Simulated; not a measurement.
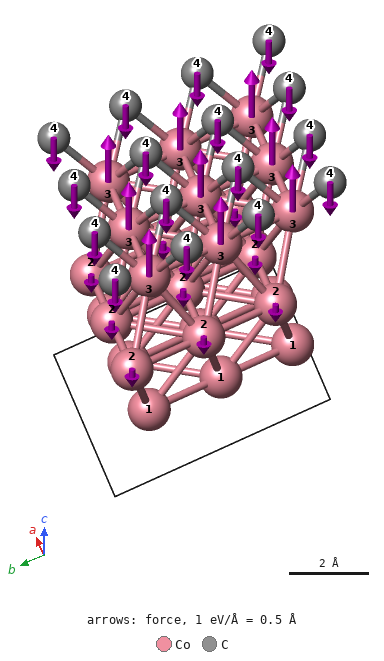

Starting geometry of a slab of composition Co₃C (cut from the P6_3/mmc phase) with the computed forces as purple arrows. Style: ball-and-stick. Shown: the 3 × 3 repeat of the cell, outlined in the plane, without the vacuum, from a free direction.

Case: C put at a hollow Co-Co-Co site. The slab is the (0 0 1) face of Co with C on it. 1 atoms are held fixed.

Computed with DFT PBEsol, scalar-relativistic, plane waves, PAW.

Input
```yaml
crystal:
  lattice:
    - [2.4564189009, 0.0, 0.0]
    - [-1.2282094505, 2.1273211705, 0.0]
    - [0.0, 0.0, 22.9694710922]
  atoms:
    - { symbol: Co, position: [0.6666666667, 0.3333333333, 0.3700564095], spin: 1.94 }
    - { symbol: Co, position: [0.3333333333, 0.6666666667, 0.4552255904], spin: 1.89 }
    - { symbol: Co, position: [0.6666666667, 0.3333333333, 0.5403859023], spin: 1.94 }
    - { symbol: C, position: [0.0, 0.0, 0.6030778116], spin: 2.0 }
basis:
  ecutwfc: 420
kpoints:
  mp_grid: { grid: [12, 12, 1] }
hamiltonian:
  xc: pbesol
scf:
  occupations: { method: gaussian, width: 0.1 }
output:
  forces: true
  eigenvalues: true
  populations: true
  write_density: true
  write_potential: true
  elf: true
  volumetric_format: npy
magnetization:
  spin_polarized: true
relax:
  adjacent_minimum: "off"
  f_tol: 0.03
  max_steps: 70
  constraints: [{ sites: [0] }]
efield:
  axis: 3
  dipole_correction: true
  ramp_width: 0.04
```

Command:
```bash
dft run input.yaml --threads 1 --pin off --max-ram 2560MiB --backend cpu --events-out ev --progress --plain --runs-dir out
```

Is this structure relaxed? If not, where do the atoms go?

It isn't relaxed: the largest force vector, on Co3, is 2.75 eV/Å. The atoms end up moving mostly along the starting forces (cosine between the two patterns 0.94). After 4 geometry steps the energy has fallen by 0.486 eV per cell of the calculation. Largest force component: 2.8 eV/Å at the start, 0.0041 eV/Å at the end. The atom that moves furthest is C4 (0.22 Å along the normal (−c)). By element the largest moves are C 0.22 Å, Co 0.15 Å. The cell stays as it was. Near-neighbour distances that change, for instance: Co3–C4 2.021 → 1.776 Å, Co2–Co3 2.416 → 2.578 Å, Co1–Co2 2.416 → 2.380 Å. Among the angles between lasting bonds that change: Co3–C4–Co3 74.8° → 87.5°. The program noted that the starting moments weren't kept.

Limits of the set-up: the periodic images lie only 2.5 Å apart, so the values are limited by the cell's size.

The PBEsol relaxation behind this (4 atoms in its input) took 2.2 min of wall time on one thread of Intel Xeon at 2.7 GHz, with a peak memory of 0.49 GiB. The host was shared, so the time is rough. The program was a development build.
